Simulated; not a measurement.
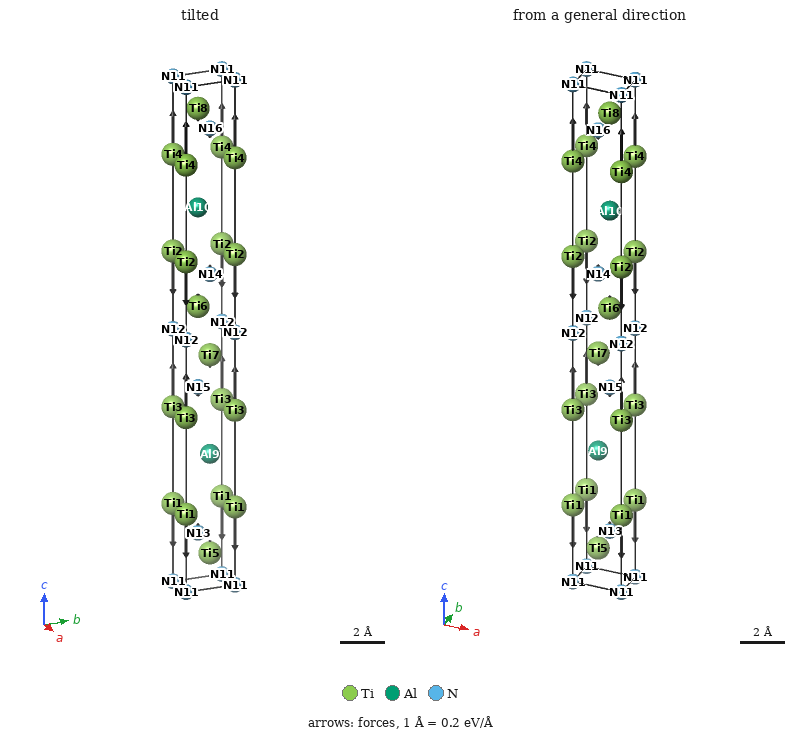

Drawn in the spheres-only manner and seen slightly off an axis and from a general direction. Lines trace the edges of the simulation cell. The arrows are the computed forces on the atoms.

System: Ti$_{4}$AlN$_{3}$. The numbers come from an electronic-structure code, DFT PBEsol, scalar-relativistic, plane waves, PAW, using a kinetic-energy cutoff of 420 eV, k-points on a 12×12×2 grid, Gaussian smearing of 0.1 eV, no spin polarisation.

> Is this an equilibrium geometry?

No. The atoms still feel forces of up to about 0.32 eV/Å, far above a usual threshold of 0.01 to 0.03 eV/Å.

> Which atom feels the largest force?

Ti1, Ti2, Ti3 and Ti4, about 0.32 eV/Å.

Provenance: a structure as deposited in the Crystallography Open Database. Earlier steps of the study may have refined or changed the cell and positions. It went into a calculation with the program.

The PBEsol single point behind this (16 atoms in its input) took 44 s of wall time on 4 threads of Intel Xeon at 2.7 GHz, with a peak memory of 1.5 GiB. The host was shared, and the program was a development build.
